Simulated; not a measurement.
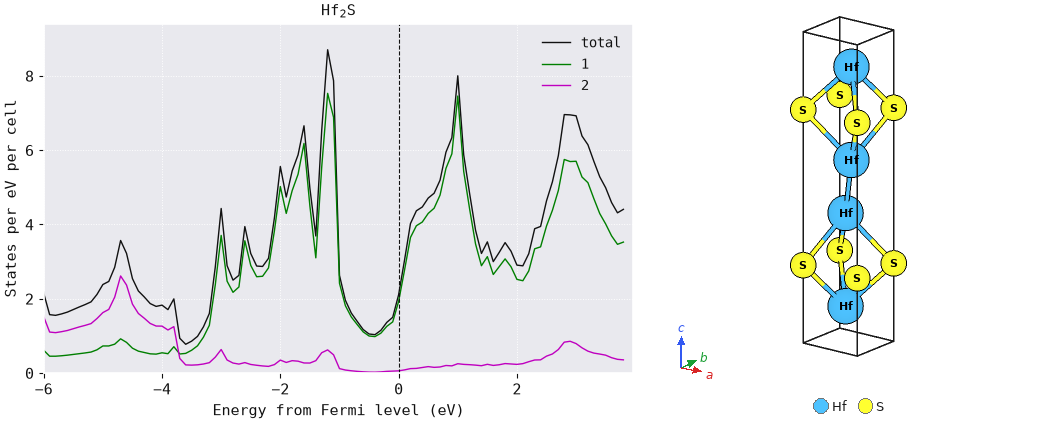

Density of states, beside the structure. Energies are counted from the Fermi level. The partial curves are projected on Löwdin-orthogonalised atomic shells.

System: Hf2S, space group P6_3/mmc (No. 194), 6 atoms in the cell.

Method: DFT r2SCAN, scalar-relativistic, plane waves, PAW, no spin polarisation, 12×12×4 k mesh, Gaussian smearing of 0.1 eV.

### Assign each number in the legend. The candidates: Hf, S.

1 is Hf; 2 is S.

### Metal or insulator, and how many states lie at the Fermi level?

It is a metal. The density of states at the Fermi level isn't well fixed here: it changes fast, and within 0.3 eV it runs from 1.1 to 4.4 per eV and cell.

Spin-orbit coupling is left out, which matters for Hf.

Timing: a run of the r2SCAN single point behind this (6 atoms in its input) took 3.9 min of wall time on one thread of Intel Xeon at 2.7 GHz, with a peak memory of 1.3 GiB. The host was shared, so the time is rough. The program was a development build.
